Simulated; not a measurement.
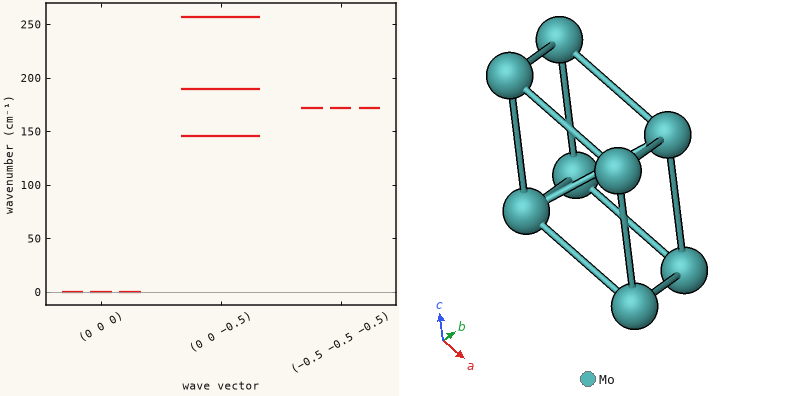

The figure shows the phonon frequencies at several wave vectors (in fractions of the reciprocal vectors of the given cell) for Mo, space group Im-3m (No. 229). Imaginary frequencies are drawn as negative. The cell is drawn beside the plot.

Structure:
```yaml
crystal:
  lattice:
    - [-1.58071, 1.58071, 1.58071]
    - [1.58071, -1.58071, 1.58071]
    - [1.58071, 1.58071, -1.58071]
  atoms:
    - { symbol: Mo, position: [0.00000, 0.00000, 0.00000] }
```

Computed with an electronic-structure code: harmonic phonon frequencies at the irreducible points of a q mesh with atoms at rest in the given cell, q in fractions of the reciprocal cell vectors, no long-range term at q = 0, imaginary frequencies are negative, the first points where there are many; plane waves with PAW datasets. Level: PBE, no spin polarisation.

```csv
setting,value
wave cutoff,420 eV
k mesh,20×20×20
occupations,Fermi–Dirac
smearing width,0.15 eV
pressure,0 GPa
phonon method,linear response
q mesh,2×2×2
```

### Are there unstable modes?

No frequency is imaginary, so the structure is stable to these displacements at the wave vectors computed.

### What is the highest frequency?

The highest mode among the wave vectors computed lies at 256.5 cm⁻¹, at (0 0 −0.5).

Keep in mind: levels loosely converged; metal sensitive to the k mesh.

Time and hardware: the PBE phonon run behind this took 55 s of wall time on one thread of Intel Xeon Platinum 8488C (Sapphire Rapids), with a peak memory of 1.1 GiB. Launch command: `dft run input.yaml --threads 1 --pin off --max-ram 3072MiB --backend cpu --events-out ev --progress --plain --runs-dir out`. The host was shared with other jobs. The program was a development build.
